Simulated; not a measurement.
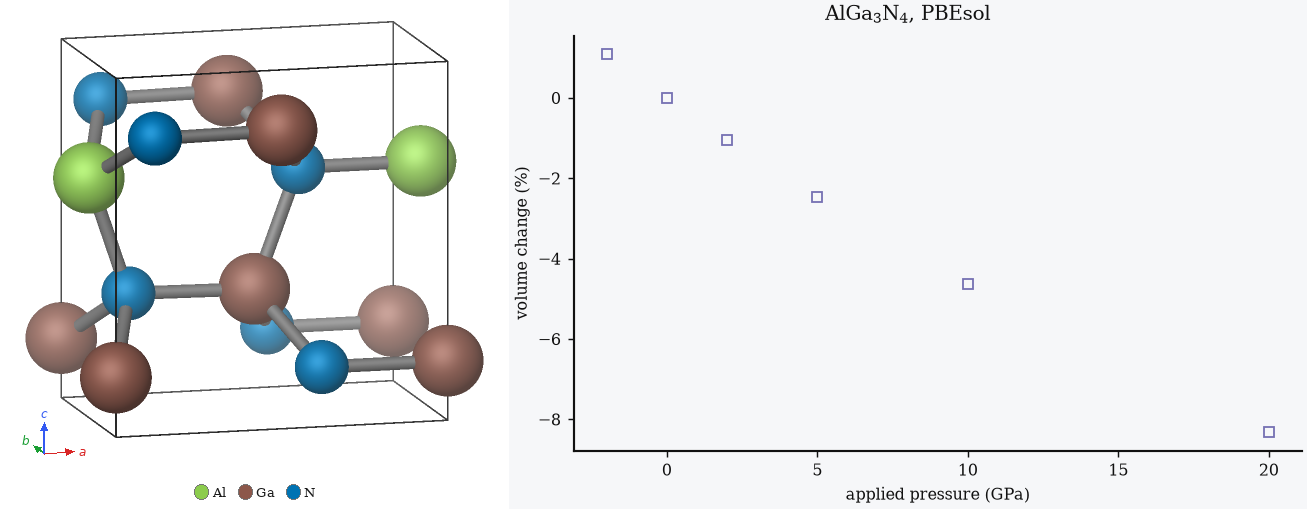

The picture above shows the volume change against applied pressure for AlGa₃N₄, space group Pm (No. 6). The conventional cell is drawn beside the plot.

Structure:
```xyz
8
Lattice="5.1424 0.0000 0.0001 0.0000 3.1650 0.0000 -0.0036 0.0000 5.4785" Properties=species:S:1:pos:R:3 pbc="T T T"
Al    0.0007    1.5825    3.6564
Ga    2.5654    1.5825    1.8348
Ga    2.5631    0.0000    4.5560
Ga    5.1413    0.0000    0.9106
N     0.6143    1.5825    1.8632
N     0.6018    0.0000    4.5274
N     3.1897    0.0000    0.9106
N     3.2435    1.5825    3.6559
```

How it was computed, with an electronic-structure code: volume, enthalpy and cell of a crystal along a series of hydrostatic pressures at zero temperature, keeping its symmetry; changes are against the given cell; the k mesh follows the cell and the gap; plane waves with PAW datasets, Γ-centred k mesh. Level: PBEsol, no spin polarisation.

- wave cutoff: 420 eV
- occupations: Gaussian
- k mesh at zero pressure: 6×8×6
- smearing width at zero pressure: 0.02 eV

From this curve and the settings, what does the calculation give for the band gap, change of a and change of b at the same points?

The band gap stays open and runs from 2.285 eV at applied pressure −2 GPa to 2.957 eV at 20 GPa. The change of a falls from 0.37 % at applied pressure −2 GPa to −2.87 % at 20 GPa. The change of b falls from 0.36 % at applied pressure −2 GPa to −2.82 % at 20 GPa.

```json
{"applied pressure (GPa)": "-2", "band gap (eV)": "2.285", "change of a (%)": "0.37", "change of b (%)": "0.36"}
{"applied pressure (GPa)": "0", "band gap (eV)": "2.359", "change of a (%)": "0.00", "change of b (%)": "0.00"}
{"applied pressure (GPa)": "2", "band gap (eV)": "2.431", "change of a (%)": "-0.35", "change of b (%)": "-0.34"}
{"applied pressure (GPa)": "5", "band gap (eV)": "2.530", "change of a (%)": "-0.83", "change of b (%)": "-0.82"}
{"applied pressure (GPa)": "10", "band gap (eV)": "2.686", "change of a (%)": "-1.58", "change of b (%)": "-1.55"}
{"applied pressure (GPa)": "20", "band gap (eV)": "2.957", "change of a (%)": "-2.87", "change of b (%)": "-2.82"}
```

Timing: 6 timed runs behind this (inputs of 8 atoms) took 39 to 72 s of wall time each (median 48 s), on 2 threads of AMD EPYC 7R13 (Zen 3) or virtual AMD Turin (Zen 5). For example: PBEsol cell relaxation, 52 s. Launch command: `dft run input.yaml --threads 2 --pin off --max-ram 5120MiB --backend cpu --events-out ev --progress --plain --runs-dir out`. The hosts were shared, so the times are rough. The program was a development build.
